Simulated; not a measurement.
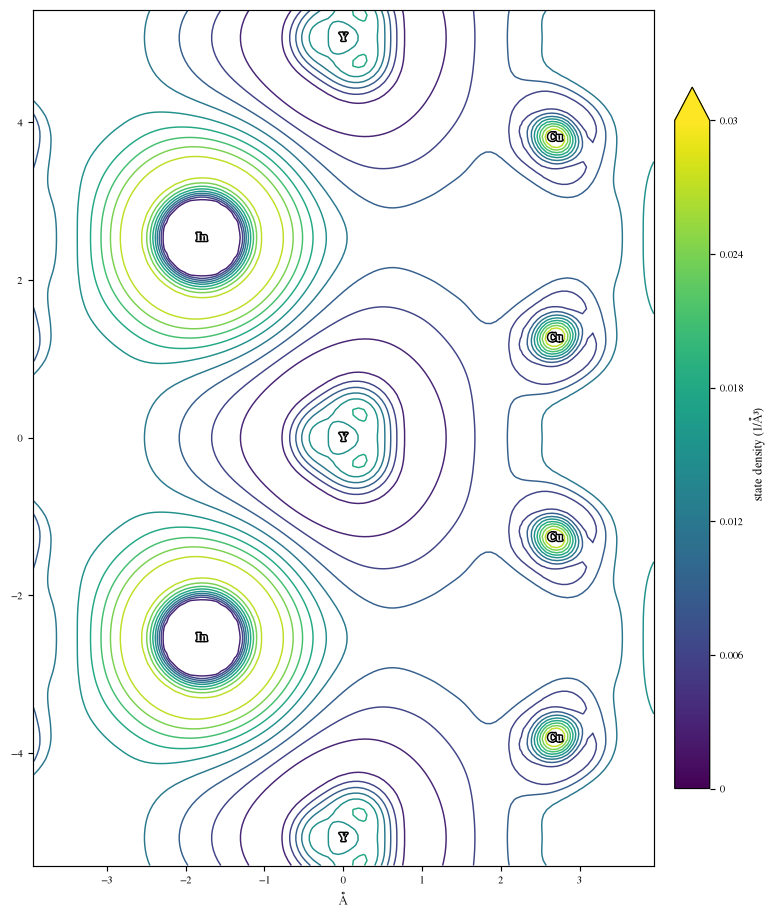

*YInCu₄. Density of the Kohn–Sham states from −9.2 to −6.2 eV about the Fermi level (the lower third of the occupied valence band), scaled to one electron a cell: a map on the (101) plane of the conventional cell.*

Space group F-43m; the calculation finds a residual pressure of about 4 GPa at this fixed cell. The cell comes from a database of computed structures, not from a measurement.

Theory: DFT PBE, scalar-relativistic, plane waves, PAW.

Core electrons are frozen (PAW), so the fields are smoothed inside the atomic spheres.

Describe these states.

Löwdin projections on the PAW files' atomic orbitals give Cu 4s (40 %), In 5s (30 %) and Y 5s (10 %). In space (atomic cells sized by Bader volumes) the density divides as Cu about 55 %, In about 35 % and Y about 10 %.

Cost of the run: 25 s on 2 threads of Arm Neoverse N1, with other jobs on the host, peak memory 0.47 GiB.
